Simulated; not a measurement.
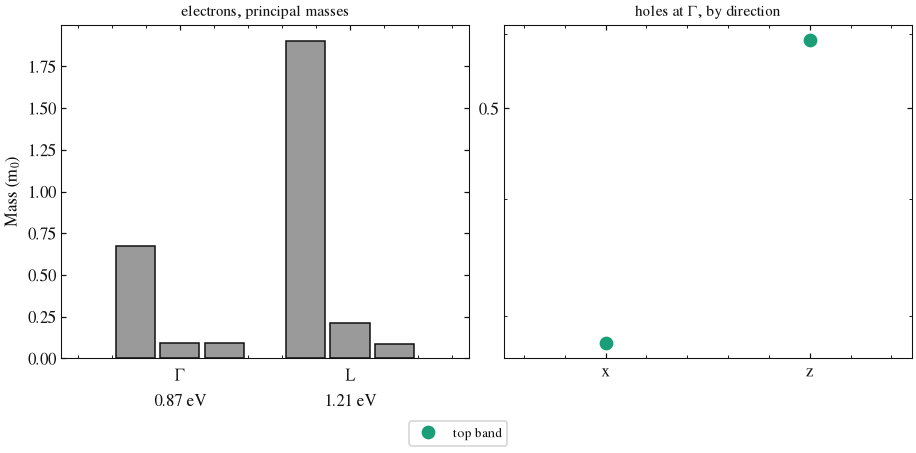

Effective masses at the band extrema of Bi2Te3, space group R-3m (No. 166), 5 atoms in the primitive cell, in a cell relaxed beforehand (a = 4.419 Å, c = 32.257 Å (hexagonal axes)), in units of the free-electron mass, from finite differences of the levels. Left, the three principal masses of each conduction valley, with its energy above the valence top; right, the masses of the band at the valence top.

Level of theory: r2SCAN, all-electron LAPW, no spin polarisation, no spin-orbit coupling, 6×6×6 k mesh, fixed occupations.

**What are the masses of the lowest valley?**

It lies at Γ, 0.87 eV above the valence top, with one mass of 0.676 and two of 0.0932. Its 1 equivalent valley gives a density-of-states mass N^(2/3) (m1 m2 m3)^(1/3) = 0.18.

**How do the hole masses depend on direction?**

Along x (in the plane) 0.281; along z (along c) 0.591.

Not shown: two further valence bands at Γ, 0.661 eV under the top.

| valley | energy (eV) | valleys | m1 | m2 | m3 |
| --- | --- | --- | --- | --- | --- |
| Γ | 0.87 | 1 | 0.676 | 0.0932 | 0.0932 |
| L | 1.21 | 3 | 1.9 | 0.211 | 0.0882 |

Spin-orbit coupling is left out, which matters for Bi and Te. With spin-orbit coupling the bands at Γ invert, which makes this a topological insulator.

Timing: the run behind this (5 atoms in its input) took 1.8 min of wall time on 2 threads of Arm Neoverse V1, with a peak memory of 0.92 GiB. The command was `dft run input.yaml --threads 2 --pin off --max-ram 6144MiB --backend cpu --events-out ev --progress --plain --runs-dir out`. The host was shared with other jobs. The program was a development build.
